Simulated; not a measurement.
System: Ti2O (slab).

```
CELL_PARAMETERS angstrom
2.97897 0.00000 0.00000
0.00000 4.80530 0.00000
0.00000 0.00000 27.03937
ATOMIC_POSITIONS crystal
Ti 0.00000 0.73695 0.28547
O 0.50000 0.98833 0.30658
Ti 0.00000 0.24806 0.33639
Ti 0.50000 0.73221 0.37412
O 0.00000 0.99991 0.40507
Ti 0.50000 0.26496 0.43483
Ti 0.00000 0.73251 0.46902
O 0.50000 0.00000 0.50000
Ti 0.00000 0.26749 0.53098
Ti 0.50000 0.73504 0.56517
O 0.00000 0.00009 0.59493
Ti 0.50000 0.26779 0.62588
Ti 0.00000 0.75194 0.66361
O 0.50000 0.01167 0.69342
Ti 0.00000 0.26305 0.71453
```

Computed without spin polarisation.

Theory: DFT PBE, scalar-relativistic, plane waves, PAW.

### What can the converged valence pseudo-density and electron localisation function tell about the bonding?

Ti–Ti (2.72 Å): the density is about 0.27 e/Å³ at the midpoint; the ELF is about 0.35 at the midpoint.
Ti–O (2.15 Å): ρ at the midpoint is about 0.41 e/Å³; the ELF peaks at about 0.80 in the valence shell of O, 0.6 Å from its nucleus, and is about 0.10 at the midpoint: no shared electron pair shows on this line.
Ti–O (2.21 Å): the density is about 0.37 e/Å³ at the midpoint; the ELF peaks at about 0.80 in the valence shell of O, 0.6 Å from its nucleus, and is about 0.10 at the midpoint (no localised pair shows between them).
Ti–Ti (2.79 Å): ρ at the midpoint is about 0.23 e/Å³; the ELF is about 0.25 at the midpoint (no shared electron pair shows on this line).

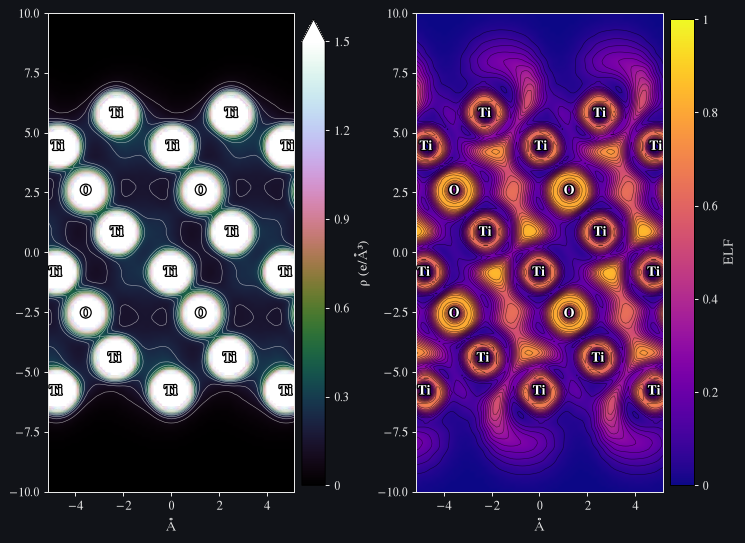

Computed valence pseudo-density and electron localisation function on the (100) plane of the calculation cell, a cut from vacuum to vacuum, in this order. 

Core electrons are frozen (PAW), and the valence fields are smoothed inside the atomic spheres.

Cost: the PBE relaxation behind this (15 atoms in its input) took 13 min (wall time) on 2 threads of AMD EPYC 7R43 (Zen 3), with a peak memory of 1.2 GiB. Launch command: `dft run input.yaml --threads 2 --pin off --max-ram 5120MiB --backend cpu --events-out ev --progress --plain --runs-dir out`. The host was shared, and the program was a development build.
